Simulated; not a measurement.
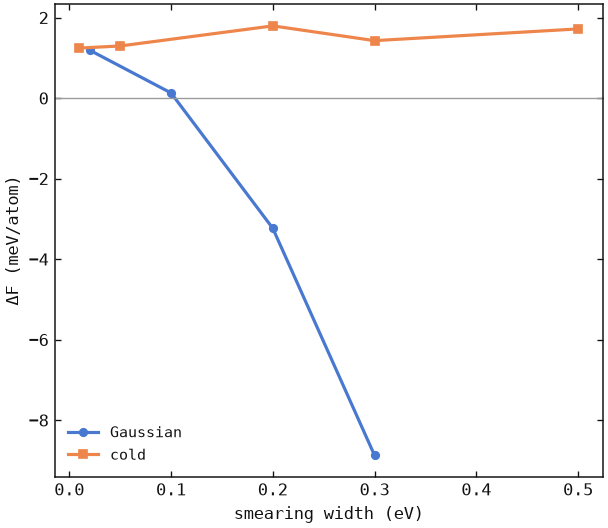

Free energy against smearing width for several smearing schemes.
- system: InSb (Pmmn, 4 atoms in the cell)
- method: unnamed code, DFT PBE, scalar-relativistic, plane waves, PAW; cutoff 420 eV, 8×8×14 k-mesh
ΔF is counted from the tetrahedron result.

> Which schemes tolerate a large width?

Gaussian smearing: −8.9 meV/atom at 0.3 eV. Cold smearing: 1.7 meV/atom at 0.5 eV. Plain smearing lowers the free energy by a term of second order in the width; Methfessel–Paxton and cold smearing are built to cancel that term.

Time and hardware: 10 timed runs behind this (PBE single point; inputs of 4 atoms) took 38 to 54 s of wall time each (median 45 s), on one thread of Intel Xeon at 2.7 GHz. The hosts were shared, and the program was a development build.
